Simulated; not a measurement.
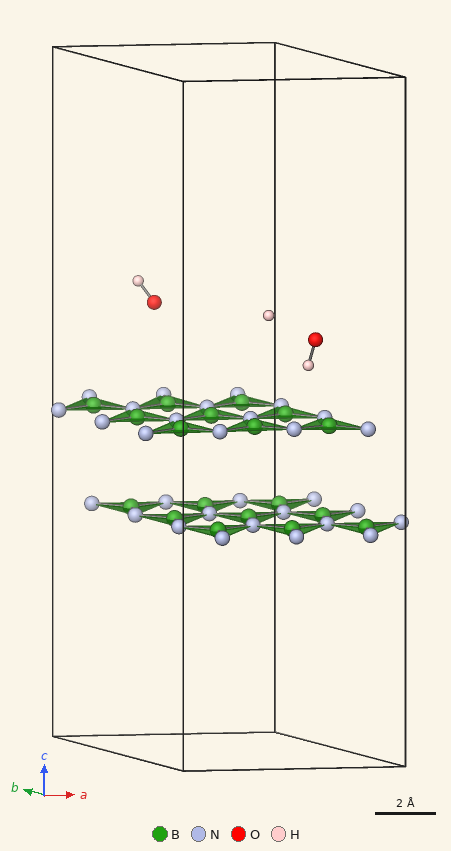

The crystal in a polyhedral representation, seen from the side at a slight tilt. The simulation cell is outlined; an atom on or near a face, edge or corner is repeated at each equivalent position. Some neighbours outside the box are added.

B$_{9}$HN$_{9}$O, a = 7.52 Å, b = 7.52 Å, c = 23.63 Å, α = 90.00°, β = 90.00°, γ = 120.00°.

The calculation used an electronic-structure code, DFT PBE+D3(BJ), scalar-relativistic, plane waves, PAW, with E_cut = 420 eV, k-point mesh 3×3×1, Gaussian smearing of 0.05 eV, no spin polarisation.

What is the band gap, if any?

Answer. An insulator at this level, with a gap of 4.50 eV on the k-mesh (the true edges may lie between mesh points, so the gap can be somewhat smaller).

The cell started as a structure as deposited in the Crystallography Open Database, from which, or from its relaxed cell, a slab was cut and an adsorbate added. The atoms were relaxed in a fixed cell with the program, DFT PBE+D3(BJ), scalar-relativistic, plane waves, PAW, but for 18 held in place.

Timing: the PBE+D3(BJ) relaxation behind this (40 atoms in its input) took 11 min (wall time) on 4 threads of Arm Neoverse V2, with a peak memory of 2.9 GiB. The host was shared with other jobs. The program was a development build.
